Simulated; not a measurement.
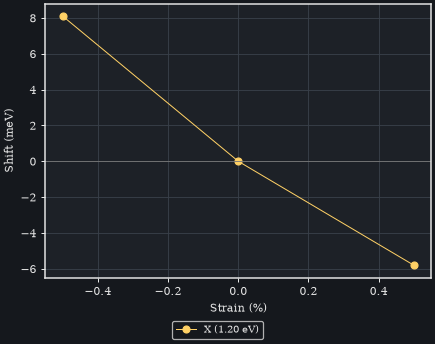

Shifts of the lowest conduction level at the points named, against the centre of the valence top at Γ (unstrained energies in the legend). The lowest empty level at Γ is degenerate or close to the next one, and isn't followed.

System: antifluorite-type Be2C, space group Fm-3m (No. 225), 3 atoms in the primitive cell, in a cell relaxed beforehand; cubic a = 4.268 Å. Here all lengths are changed by ±0.5 %, and the atoms are carried along without relaxing. Method: LDA, built-in PAW set, no spin polarisation, no spin-orbit coupling, 10×10×10 k mesh, 420 eV cutoff.

Question: How fast does each conduction level move?

Answer: For each 1 % of strain: −14 meV at X. Over dlnV = 3 % that gives deformation potentials of −0.5 eV at X, against the valence top.

The PAW data sets were made with another functional. LDA, GGA and most meta-GGA functionals understate gaps.

Time and hardware: 3 timed runs behind this (inputs of 3 atoms) took 0.45 to 0.54 s of wall time each, on 2 threads of Intel Xeon Platinum 8488C (Sapphire Rapids). The hosts were shared, so the times are rough. The program was a development build.
